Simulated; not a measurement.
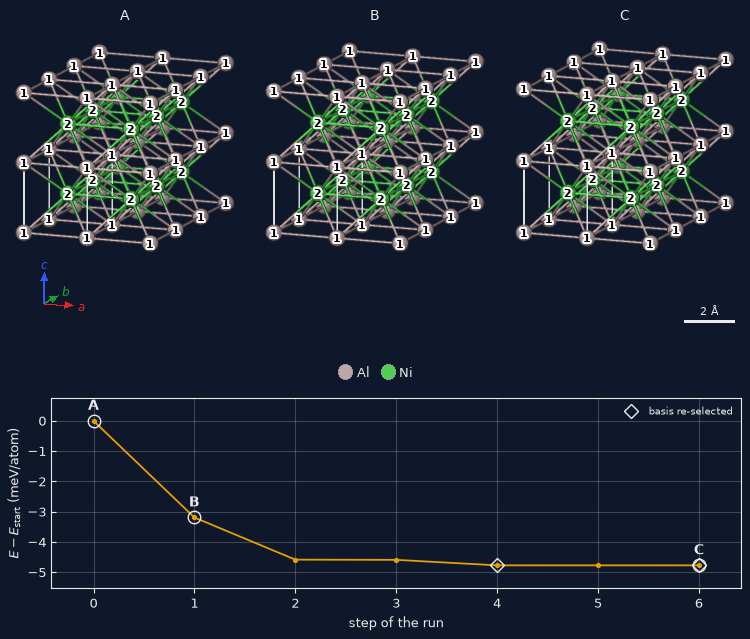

Frames of a relaxation of solid AlNi (set up in P4/mmm), marked on the history of the run. A ball-and-stick model of the cell of the calculation, repeated 2 × 3 × 2 with one cell outlined, seen slightly off an axis.

Case: biaxial strain in the a-b plane of -3.0 %; c and atoms relaxed.

Computed with an electronic-structure code, DFT r2SCAN, scalar-relativistic, plane waves, PAW. Settings: plane-wave cutoff 500 eV; k-point mesh 18 × 18 × 18; occupations gaussian; smearing width 0.1 eV; no spin polarisation; cell relaxed at fixed a, b, gamma; force threshold 0.008 eV/Å; at most 40 steps.

> Describe the path.

The atoms keep their places relative to the cell (all moves are under 0.005 Å). Cell: a = b unchanged at 2.774 Å, c 2.922 → 2.995 Å (+2.5 %). Volume +2.5 %. Near-neighbour distances that change, for instance: Al1–Ni2 2.446 → 2.468 Å. The space group stays P4/mmm (No. 123). The energy falls by 4.8 meV per atom in 4 accepted moves (6 points after the start). All forces vanish by symmetry, so only the cell relaxes. Pressure: 8.48 GPa at the start and 3.65 GPa at the end. At 2 points the geometry stayed and the basis and grid were re-selected for the new cell (energy shift of 0.2 meV per atom at most each time). Cost: 2.4 min on 1 thread of Intel(R) Xeon(R) Processor @ 2.70GHz, with other jobs on the host, peak memory 0.61 GiB. Energy changes below include the shifts from bases selected anew. From step 0 to 1: volume +1.1 %, energy −3.2 meV per atom. From step 1 to 6: volume +1.4 %, energy −1.6 meV per atom.

```csv
step,"E − E(0), meV/atom","pressure, GPa","volume, Å³/atom",note
0,0.00,8.48,11.242,
1,-3.19,6.31,11.364,
2,-4.58,3.92,11.508,
3,-4.59,3.66,11.524,
4,-4.77,3.68,11.524,"same geometry, new basis"
5,-4.77,3.65,11.526,
6,-4.77,3.65,11.526,"same geometry, new basis"
```

Limits of the set-up: an element that often carries a moment was run without spin polarisation.
